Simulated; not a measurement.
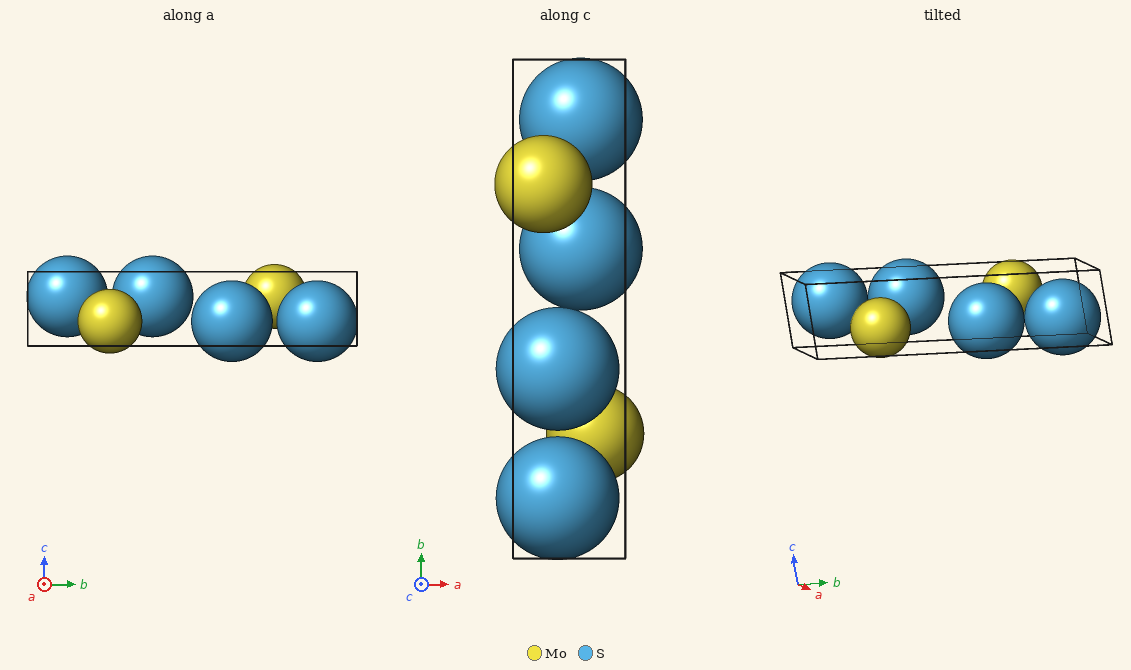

The crystal in a space-filling representation, seen along the a axis, along the c axis and slightly off an axis. Thin lines show the conventional unit cell, with boundary atoms drawn in all their periodic places. Cell: a = 3.149 Å, b = 12.091 Å, c = 3.149 Å, α = 90.00°, β = 120.00°, γ = 90.00°.

Notes on the structure:

Formula: MoS2. It is primitive monoclinic, space group P2_1/m (No. 11). Content of the cell: 2 Mo, 4 S (Z = 2). Each Mo has six S in a trigonal prismatic arrangement at about 2.4 Å. Around each S lie three Mo in a trigonal pyramidal arrangement at about 2.4 Å. Some metal-metal contacts may not be counted.

The initial geometry was a structure as deposited in the Crystallography Open Database. The cell was then strained or its atoms displaced on purpose. The program was used for an electronic-structure calculation on it.

A run of the PBE+D3(BJ) single point behind this (6 atoms in its input) took 16 s of wall time on 2 threads of Intel Xeon Platinum 8259CL (Skylake/Cascade Lake), with a peak memory of 0.81 GiB. The host was shared, and the program was a development build.
